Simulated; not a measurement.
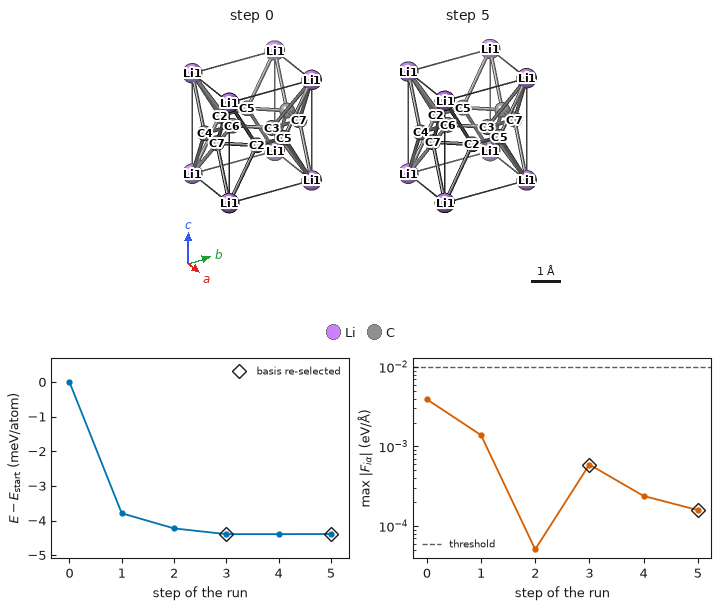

First and last geometry of a relaxation of crystalline LiC₆ (set up in P6/mmm), with the history of the run. A ball-and-stick model of the cell of the calculation, seen slightly off an axis.

Case: volume × 1.03, shape and atoms relaxed.

Level of theory: DFT PBEsol, scalar-relativistic, plane waves, PAW. (plane-wave cutoff 420 eV; k-point mesh 12 × 12 × 10; occupations gaussian; smearing width 0.1 eV; no spin polarisation; cell relaxed at fixed volume; force threshold 0.01 eV/Å; at most 30 steps)

> Did the run converge, and what did it change?

It converged. No atom moves by more than 0.005 Å relative to the cell. The drawn cell changes at constant volume: a = b 4.352 → 4.316 Å (−0.8 %), c 3.696 → 3.758 Å (+1.7 %). Among the contacts that change: Li1–C2 2.350 → 2.367 Å, C2–C5 1.448 → 1.437 Å. The space group stays P6/mmm (No. 191). The energy falls by 4.4 meV per atom in 3 accepted moves (5 points after the start). Largest force component: 0.0039 eV/Å at the start, 0.00016 eV/Å at the end. The pressure goes from −7.07 to −1.64 GPa. The SCF was repeated twice at an unchanged geometry on a basis and grid sized afresh for the cell, which shifted the energy by 0.2 meV per atom at most. The run took 21 s on 2 threads of Arm Neoverse V2, with other jobs on the host, peak memory 0.41 GiB.
